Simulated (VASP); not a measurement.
**A series of single points on AlN**

System: AlN (F-43m, 2 atoms in the cell).
Method: Kohn-Sham DFT of a periodic cell, PBE, VASP PAW PBE potentials, recommended, no spin polarisation (VASP 6.6.1).

The 7 runs differ only in the geometry, by an even scaling of the cell at fixed fractional positions. The structure derives from a Materials Project entry.

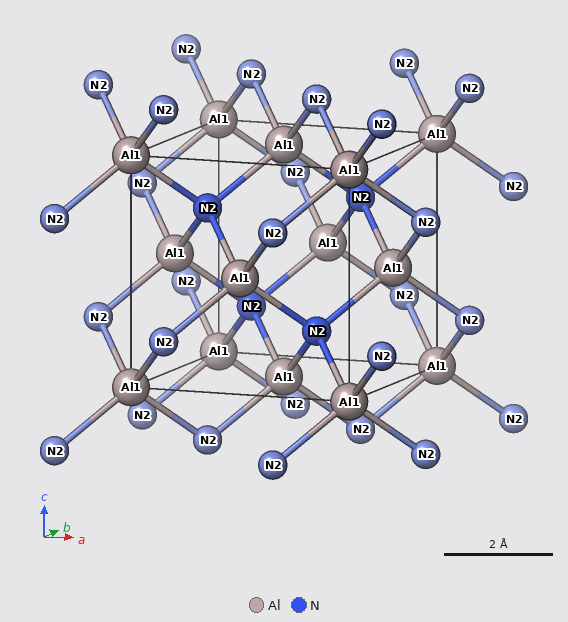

Figure 1. The structure of run 4 (ball-and-stick view of the cell 4 times as large as that of the calculation, set on its symmetry axes, seen slightly off an axis; neighbours outside the cell are drawn fainter; atoms are numbered from 1 in the order of the input).

**INCAR of run 4**
```
PREC     = Accurate       # precision mode
ENCUT    = 520            # plane-wave cutoff, eV
EDIFF    = 1E-7           # SCF threshold, eV
ISMEAR   = -1             # smearing method
SIGMA    = 0.05           # smearing width, eV
LREAL    = F              # projectors in reciprocal space
LASPH    = T              # aspherical terms in the spheres
NELM     = 60             # most SCF steps
ALGO     = Normal         # electronic algorithm
ISIF     = 2              # what is computed and relaxed
LWAVE    = F              # write WAVECAR
LCHARG   = F              # write CHGCAR
GGA      = PE             # functional
NBANDS   = 11             # bands
```

**KPOINTS of run 4**
```
Automatic mesh
0
Gamma
  10 10 10
```

**POSCAR of run 4**
```
AlN
1.0
    0.0000000000      2.1839935596      2.1839935596
    2.1839935596      0.0000000000      2.1839935596
    2.1839935596      2.1839935596      0.0000000000
Al N
1 1
Direct
    0.0000000000      0.0000000000      0.0000000000
    0.2500000000      0.2500000000      0.2500000000
```

Command:
```bash
cat potpaw_PBE.64/Al/POTCAR potpaw_PBE.64/N/POTCAR > POTCAR
mpirun -np 1 vasp_std > vasp.out
```

Lattice vectors (Å) and fractional positions of run 4:
```
   0.000000    2.183994    2.183994
   2.183994    0.000000    2.183994
   2.183994    2.183994    0.000000
Al  0.000000  0.000000  0.000000
N   0.250000  0.250000  0.250000
```

Run 2 has the same physical settings and fractional positions; its lattice vectors (Å) are:
```
   0.000000    2.154477    2.154477
   2.154477    0.000000    2.154477
   2.154477    2.154477    0.000000
```

**Results, with one run withheld**

| run | volume per atom (Å³) | free energy per atom, from the lowest run given (meV) | pressure (GPa) | gap on the mesh (eV) |
| --- | --- | --- | --- | --- |
| 1 | 9.792 | 49.11 | 19.35 | 3.35 |
| 2 | 10.001 | ? | ? | ? |
| 3 | 10.209 | 12.36 | 9.04 | 3.33 |
| 4 | 10.417 | 3.43 | 4.60 | 3.32 |
| 5 | 10.626 | 0.00 | 0.56 | 3.31 |
| 6 | 10.834 | 1.60 | −3.11 | 3.30 |
| 7 | 11.042 | 7.72 | −6.43 | 3.29 |

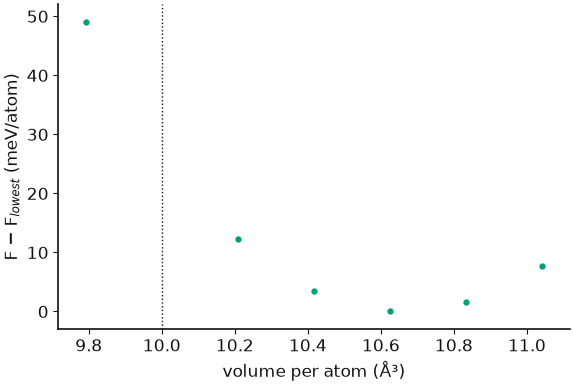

Figure 2. Free energy per atom of the runs given; the dotted line marks run 2.

Estimate the energy of run 2 from the others.

A cubic polynomial in V^(−2/3) (the Birch–Murnaghan form), fitted to the 6 runs given, misses them by at most 0.01 meV per atom. With x = V^(−2/3) − 0.20891 Å⁻², it reads F = 1.9971 + 1674.8 x + 3.3981e+05 x² − 76022 x³ (meV per atom). At run 2 it gives 27.34 meV per atom, and the run itself gives 27.39. The slope of the fit gives a pressure −dF/dV of 14.02 GPa there, and the run prints 13.94 GPa. The two needn't agree exactly: the fit is approximate, and the printed stress carries an error of its own. The fit has its minimum at 10.661 Å³ per atom, where V d²F/dV² gives 194 GPa: the bulk modulus at this level, since symmetry fixes the shape and the positions. The gap on the mesh goes, without turning, from 3.35 eV in run 1 to 3.29 eV in run 7; run 2 has 3.34 eV. These are gaps of this functional on this mesh, which can miss the band edges; they aren't the measured gap.

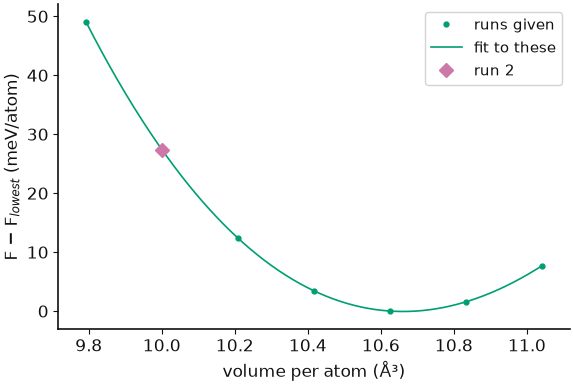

Figure 3. The fit and the withheld run.

**OSZICAR and lines of OUTCAR (run 2)**
```
N       E                     dE             d eps       ncg     rms          rms(c)
DAV:   1     0.102182865634E+02    0.10218E+02   -0.38996E+03  1050   0.603E+02
DAV:   2    -0.164913058915E+02   -0.26710E+02   -0.26114E+02  1270   0.140E+02
DAV:   3    -0.172508513070E+02   -0.75955E+00   -0.75862E+00  1244   0.223E+01
DAV:   4    -0.172547867617E+02   -0.39355E-02   -0.39351E-02  1190   0.173E+00
DAV:   5    -0.172548342026E+02   -0.47441E-04   -0.47440E-04  1240   0.179E-01    0.883E+00
DAV:   6    -0.148066336658E+02    0.24482E+01   -0.11738E+01  1223   0.174E+01    0.289E+00
DAV:   7    -0.147989921574E+02    0.76415E-02   -0.19698E-01  1157   0.335E+00    0.212E+00
DAV:   8    -0.147938280532E+02    0.51641E-02   -0.27158E-02  1139   0.155E+00    0.574E-01
DAV:   9    -0.147924699208E+02    0.13581E-02   -0.39236E-03  1220   0.372E-01    0.234E-01
DAV:  10    -0.147925089371E+02   -0.39016E-04   -0.35871E-04  1151   0.124E-01    0.296E-02
DAV:  11    -0.147925234599E+02   -0.14523E-04   -0.13309E-05  1208   0.278E-02    0.148E-02
DAV:  12    -0.147925234823E+02   -0.22449E-07   -0.18165E-07  1208   0.348E-03
   1 F= -.14792523E+02 E0= -.14792523E+02  d E =-.575364E-10
[... from OUTCAR:]
  free energy    TOTEN  =       -14.79252348 eV
  energy without entropy =      -14.79252348  energy(sigma->0) =      -14.79252348
 E-fermi :   7.3873     XC(G=0): -11.1131     alpha+bet :-16.6163
  free  energy   TOTEN  =       -14.7925234823 eV
  energy  without entropy=      -14.7925234823  energy(sigma->0) =      -14.79252348
```

Wall time of the runs with 2 atoms in the input: PBE equation of state (6 runs), 13 to 18 s each; PBE single point, 20 s. They ran on one MPI rank of AMD EPYC 7R43 (Zen 3). The times give a sense of scale, and aren't a controlled comparison. The hosts were shared, so the times are rough.
